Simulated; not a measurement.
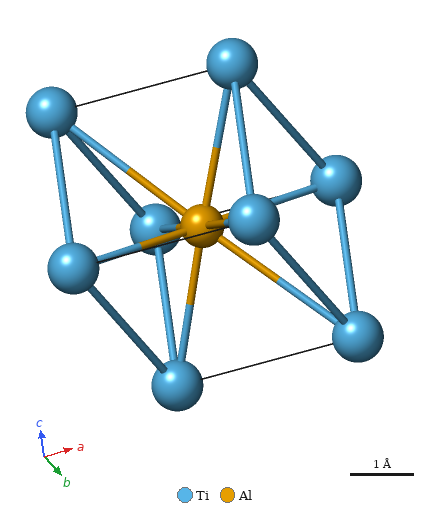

This is the input geometry for a relaxation of crystalline TiAl (set up in P1). The picture is a ball-and-stick view of the cell of the calculation, seen from a free direction.

Case: all atoms moved at random, sigma 0.02 Å for each component, cell strained at random, sigma 0.06; relaxed back.

Method: DFT PBEsol, scalar-relativistic, plane waves, PAW.

Input file:
```yaml
crystal:
  lattice:
    - [3.2050459963, 0.168853387, -0.1893544545]
    - [0.168853387, 3.1521663694, -0.25276627]
    - [-0.1893544545, -0.25276627, 3.1374707495]
  atoms:
    - { symbol: Ti, position: [0.0079856016, -0.0017263393, 0.000656467] }
    - { symbol: Al, position: [0.4920143984, 0.5017263393, 0.499343533] }
basis:
  ecutwfc: 420
kpoints:
  mp_grid: { grid: [10, 10, 10] }
hamiltonian:
  xc: pbesol
scf:
  occupations: { method: gaussian, width: 0.15 }
output:
  forces: true
  stress: true
  eigenvalues: true
relax:
  adjacent_minimum: "off"
  f_tol: 0.01
  max_steps: 80
  cell: { stress_tol: 0.1 }
```

Launched with:
```bash
dft run input.yaml --threads 2 --pin off --max-ram 5120MiB --backend cpu --events-out ev --progress --plain --runs-dir out
```

Question: What does the optimiser find from here?

Answer: Over 12 accepted moves (15 points after the start) the energy falls by 263 meV per atom. Largest force component: 0.44 eV/Å at the start, under 0.0001 eV/Å at the end. Pressure: 4.55 GPa at the start and 0.02 GPa at the end. The line search rejected the trial step at point 8 of the run, counted from 0. The SCF was repeated twice at an unchanged geometry on a basis and grid sized afresh for the cell, which shifted the energy by 18.9 meV per atom at most. The largest moves relative to the cell, 0.033 Å, are those of Ti1 and Al2. Ti1 goes along [−3 1 0]. By element the largest moves are Ti 0.033 Å, Al 0.033 Å. The volume changes by +0.8 %, with a 3.215 → 4.048 Å (+25.9 %), b 3.167 → 2.792 Å (−11.8 %), c 3.153 → 2.792 Å (−11.5 %), α 99.3° → 90.0°, β 97.0° → 90.0°, γ 83.7° → 90.0°. Near-neighbour distances that change, for instance: Ti1–Ti1 3.167 → 2.792 Å, Al2–Al2 3.167 → 2.792 Å, Ti1–Al2 3.117 → 2.828 Å, Ti1–Al2 (another image) 2.563 → 2.827 Å. Within 0.06 Å the space group is Cm at the start and P4/mmm at the end; at a tighter tolerance it can be lower.

Step by step:

```csv
step,"E − E(0), meV/atom","largest force component, eV/Å","pressure, GPa","volume, Å³/atom",note
0,0.00,0.4431,4.55,15.653,
1,-81.10,0.0605,1.05,15.771,
2,-118.93,0.0199,1.27,15.581,
3,-139.77,0.0047,1.00,15.590,
4,-171.81,0.0074,0.19,15.685,
5,-206.21,0.0144,0.50,15.618,
6,-231.24,0.0146,-0.28,15.661,
7,-234.44,0.0069,-0.19,15.628,
8,-208.78,0.0124,1.03,15.414,rejected
9,-236.79,0.0002,0.10,15.568,
10,-236.83,0.0001,-0.02,15.579,
11,-255.75,0.0001,1.47,15.579,"same geometry, new basis"
12,-262.71,0.0019,0.64,15.695,
13,-263.27,0.0008,-0.08,15.789,
14,-263.28,0.0001,0.00,15.778,
15,-263.41,0.0001,0.02,15.778,"same geometry, new basis"
```

After the run, drawn alike:

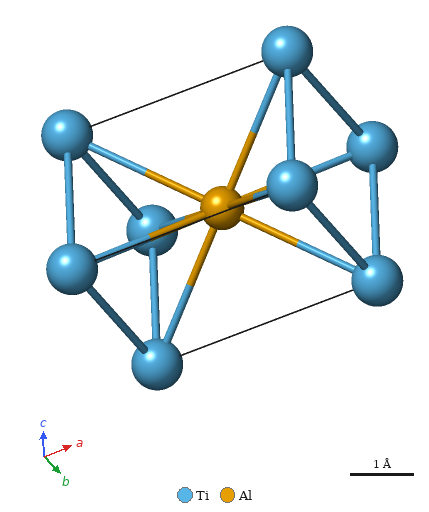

Time and hardware: the PBEsol cell relaxation behind this (2 atoms in its input) took 2.5 min on 2 threads of Arm Neoverse V2, with a peak memory of 0.54 GiB. The host was shared with other jobs. The program was a development build.
